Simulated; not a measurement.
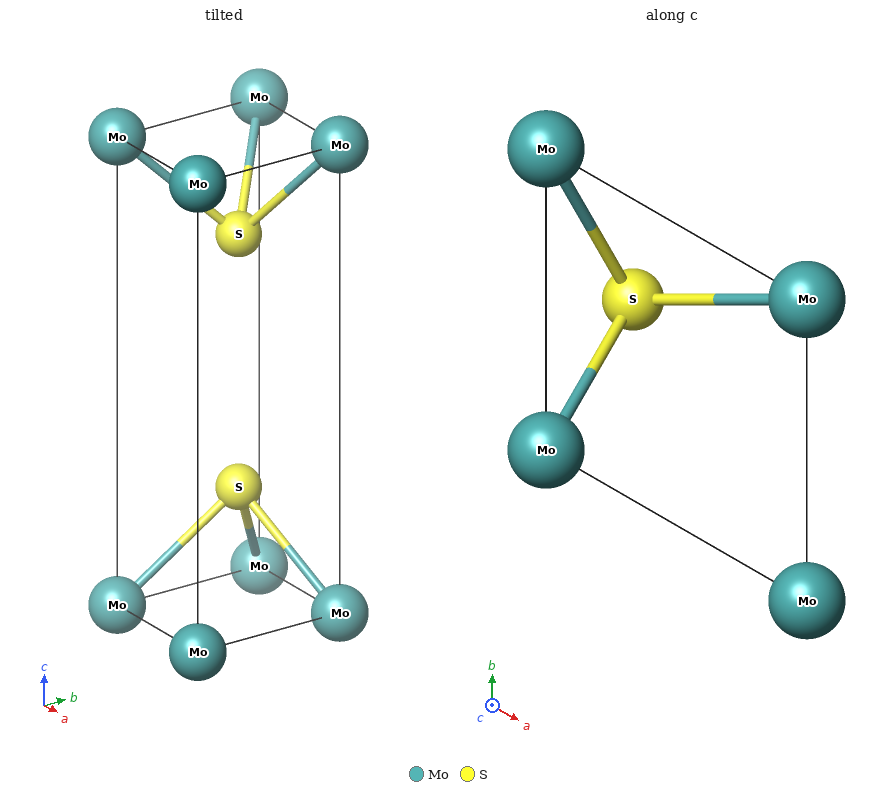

The image is a ball-and-stick drawing of a crystal, viewed slightly off an axis and along the c axis. The conventional unit cell is drawn as a box.

MoS2, space group P-6m2 (No. 187), a = 3.171 Å, b = 3.171 Å, c = 6.761 Å, α = 90.00°, β = 90.00°, γ = 120.00°. Its origin is a structure listed in the Materials Project. The cell was then strained or its atoms displaced on purpose. An electronic-structure calculation with the program was run on it.

This one geometry was computed with an electronic-structure code (DFT, plane waves, PAW) at three levels of theory: r2SCAN, HSE06 and PBE.

Q: Which level gives the highest pressure at this volume, and what does that say about its equilibrium volume?

A: Highest: PBE (2.3 GPa), which points to the largest equilibrium volume. Lowest, with the smallest volume: HSE06 (-2.1 GPa). Levels within 0.5 GPa of each other can't be told apart.

Q: How does the band gap change with the level of theory?

A: PBE: a gap of 1.24 eV, indirect; r2SCAN: a gap of 1.32 eV, indirect; HSE06: a gap of 1.73 eV, indirect.

Q: Collect the results in a table.

A:
| level | cutoff (eV) | k-mesh of the run's cell | gap (eV) | pressure (GPa) |
| --- | --- | --- | --- | --- |
| r2SCAN | 500 | 12×12×4 | 1.32 | 1.1 |
| HSE06 | 420 | 6×6×4 | 1.73 | -2.1 |
| PBE | 420 | 12×12×4 | 1.24 | 2.3 |

Gaps are taken on the k-mesh, the band path or extra points of each run.

Wall time of the runs with 3 atoms in the input: PBE single point, 1.9 s; r2SCAN single point, 4.4 s; HSE06 single point, 28 s. They ran on 4 threads of Arm Neoverse V2. Launch command: `dft run input.yaml --threads 4 --pin off --max-ram 4608MiB --backend cpu --events-out ev --progress --plain --runs-dir out`. The times give a sense of scale, and aren't a controlled comparison. The hosts were shared with other jobs. The program was a development build.
